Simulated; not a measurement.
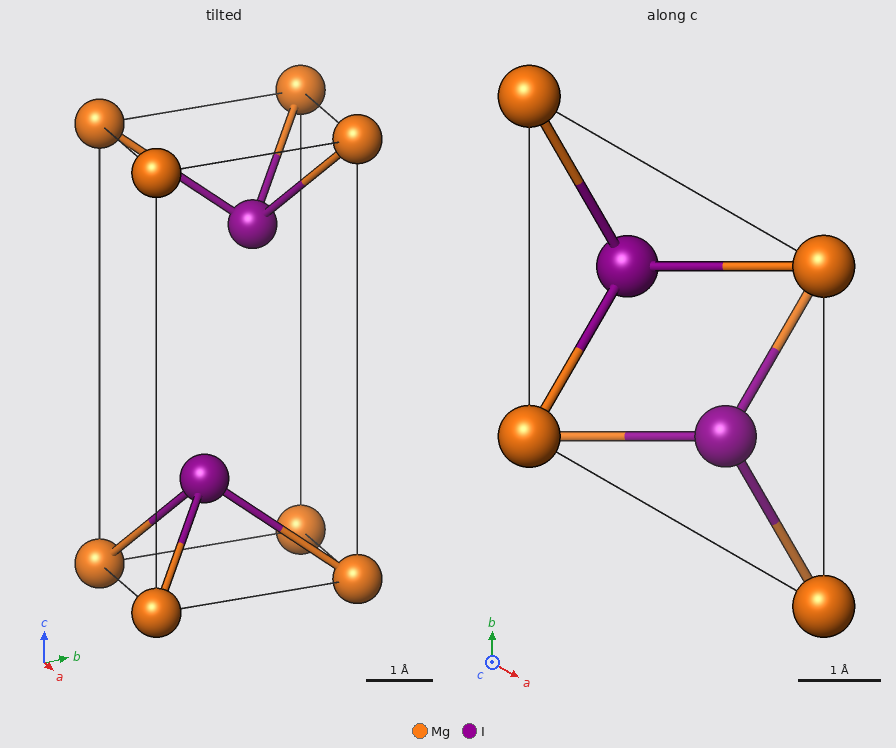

This ball-and-stick model is shown slightly off an axis and along the c axis. The edges of the conventional unit cell are marked. Cell: a = 4.15 Å, b = 4.15 Å, c = 6.85 Å, α = 90.00°, β = 90.00°, γ = 120.00°.

The model is a measured structure from the Crystallography Open Database, scaled to 99.6 % of the listed volume; its atoms and cell weren't optimised. A calculation with the program used it as input.

Explain the picture.

Answer. The material is MgI2. The lattice is primitive hexagonal and the space group P-3m1 (No. 164). The prototype is cadmium iodide (CdI₂, 1T) type. Atoms per cell: 3 (1 Mg, 2 I). Each Mg has six I in an octahedral arrangement at about 2.9 Å. Each I atom has three Mg in a trigonal pyramidal arrangement at about 2.9 Å around it. The contacts within bonding distance build MgI2 layers parallel to (001).

Level of theory: DFT, PAW plane waves, r2SCAN. Settings were plane waves up to 500 eV, k-points on a 7×7×4 grid, Fermi-Dirac smearing of 0.1 eV, no spin polarisation.

Does it come out as a metal, or with a gap?

Answer. An insulator at this level, with a gap of 4.15 eV on the k-mesh.

How are the electrons shared out in a Bader analysis?

Answer. Mg +1.68 e; I -0.84 e.

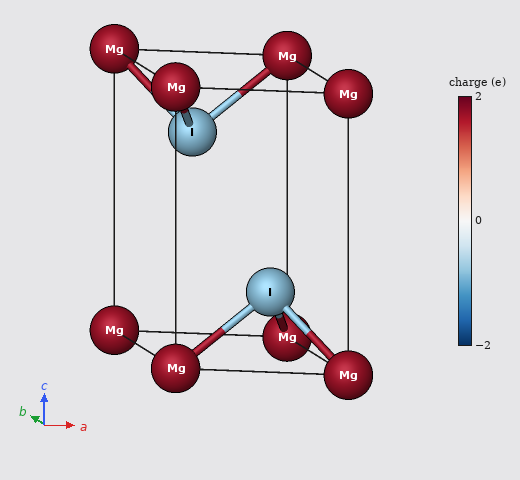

The atoms coloured by those charges. The run's cell of 3 atoms is drawn.

Are forces and stress small enough to call this relaxed?

Answer. No. The largest force is 0.02 eV/Å. The pressure is 0.9 GPa, so the cell would expand.

The run behind this (3 atoms in its input) took 21 s (wall time) on one thread (processor not recorded). The program was a development build.
